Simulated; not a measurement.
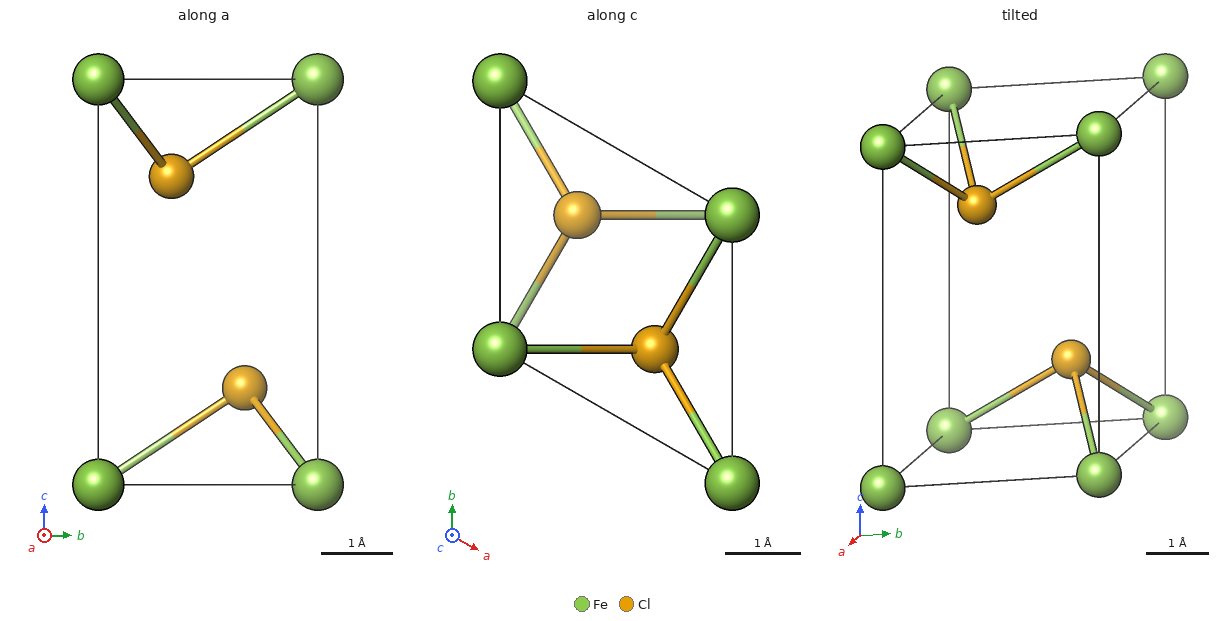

The crystal in a ball-and-stick representation, seen along the a axis, along the c axis and slightly off an axis. The lines enclose the conventional unit cell; boundary atoms appear with their images.

Unit-cell dimensions: a = 3.585 Å, b = 3.585 Å, c = 5.735 Å, α = 90.00°, β = 90.00°, γ = 120.00°.

**What composition does the cell have?**

FeCl₂. The cell holds 1 Fe, 2 Cl, counting shared atoms by their share.

**State the space group and its number.**

P-3m1 (No. 164), with Fe on 1a and Cl on 2d.

**Identify the structure type.**

Cadmium iodide (CdI₂, 1T) type.

**What are the neighbours of Cl?**

Three Fe in a trigonal pyramidal arrangement at about 2.5 Å.

**How far does the bonding extend?**

The contacts within bonding distance build FeCl2 layers parallel to (001).

The initial geometry was a structure based on an entry of the Crystallography Open Database. Earlier steps of the study may have refined or changed the cell and positions. It was run through an electronic-structure code as a DFT input.

A run of the PBE+D3(BJ) single point behind this (3 atoms in its input) took 5.6 s (wall time) on one thread (processor not recorded). The program was a development build.
